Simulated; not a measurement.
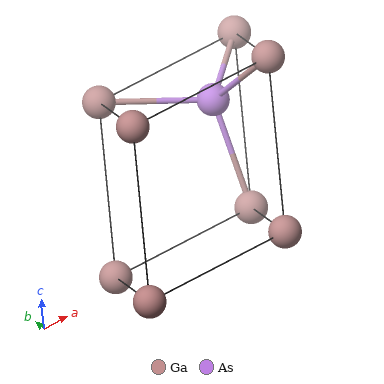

System: substitution (removed As, added Te) in GaAs. The picture shows the cell.

Structure:
```
CELL_PARAMETERS angstrom
0.00000 2.82900 2.82900
2.82900 0.00000 2.82900
2.82900 2.82900 0.00000
ATOMIC_POSITIONS crystal
Ga 0.00000 0.00000 0.00000
As 0.75000 0.75000 0.75000
```

How it was computed, with an electronic-structure code: charge states of a point defect in a periodic supercell, each relaxed, energies over the elements' standard states with the Fermi level at the host's valence band top, point-charge and potential alignment terms added, no band filling term, levels over that top; plane waves with PAW datasets; energies extrapolated to zero smearing. Level: PBEsol, allowed.

| setting | value |
| --- | --- |
| host atoms in supercell | 32 |
| wave cutoff | 420 eV |
| k mesh | 3×3×3 |
| occupations | Gaussian |
| smearing width | 0.02 eV |
| k shift | (0, 0, 0) (mesh steps) |
| start displacement | 0.06 Å |
| defect kind | substitution |
| removed element | As |
| added element | Te |
| defect place | (0.75, 0.75, 0.75) (fraction of the host cell vector) |
| host gap | 0.425 eV |
| static dielectric xx yy zz | (16.2, 16.2, 16.2) |

What does the calculation give for the formation energy of each charge state against the Fermi level?

Of the charges run, +1 is the lowest at every Fermi level in the gap, so no transition level between them lies inside it. Of the charges run, the lowest is +1 at the valence band top, +1 at mid-gap and +1 at the conduction band bottom, 0.42 eV higher. With the Fermi level at mid-gap the formation energy is 0.3 eV against the elements' standard states.

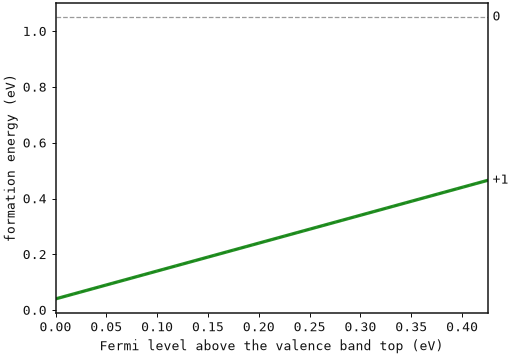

The thick line follows the lowest charge state; the axis spans the host's computed gap.

Note: a crossing between the sampled k points may be missed; charged cell in a neutralising background; coarse k mesh; narrow smearing for a metal; odd k mesh can miss points on the zone edge; potential alignment in doubt; random start near the defect, other minima possible; small supercell; starting moments lost.

Wall time of the runs with 32 atoms in the input: PBEsol single point, 45 s; PBEsol relaxation (2 runs), 8.7 to 24 min each. They ran on 4 threads of Arm Neoverse V2. Launch command: `dft run input.yaml --threads 4 --pin off --max-ram 8192MiB --backend cpu --events-out ev --progress --plain --runs-dir out`. Each time covers all that its run computed. The machines were shared, and the program was a development build.
